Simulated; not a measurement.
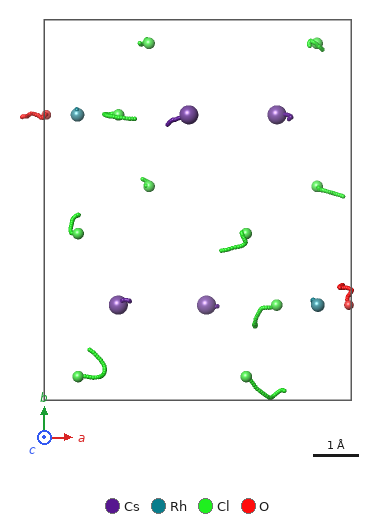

Molecular dynamics of an 18-atom cell of Cs$_{2}$RhCl$_{5}$O (set up in Cmcm), 100 fs long. It starts from the last geometry of an earlier run, with fresh velocities. Dots mark each atom's position at evenly spaced times, in the colour of its element; spheres stand at the starting positions. Seen along the c axis in the reduced simulation cell.

Computed with DFT PBE, scalar-relativistic, plane waves, PAW. Run with plane-wave cutoff 420 eV; k-point mesh 1 × 1 × 1; Fermi-Dirac smearing 0.05 eV; low-accuracy preset; Langevin thermostat (NVT); set temperature 1950 K; time step 1 fs; friction 0.01 per fs.

Describe the motion.

Answer. In the second half of the run the atoms are, in the root-mean-square, this far from where they began (common drift taken out): O 0.57 Å, Cl 0.54 Å, Cs 0.35 Å, Rh 0.27 Å. The run lasts only 100 fs, too short to tell vibration from diffusion. The mean temperature in the second half is 1424 K (standard deviation 154 K). The potential energy still changes at the end, so equilibrium isn't shown. The potential energy in the second half lies on average 151 meV per atom above the first frame.

Limits of the set-up: the program's low-accuracy preset was used.

The PBE dynamics run behind this (18 atoms in its input) needed 14 min of wall time on one thread (processor not recorded). Command: `dft run input.yaml --threads 1 --pin off --max-ram 3072MiB --backend cpu --events-out ev --progress --plain --runs-dir out`. The program was a development build.
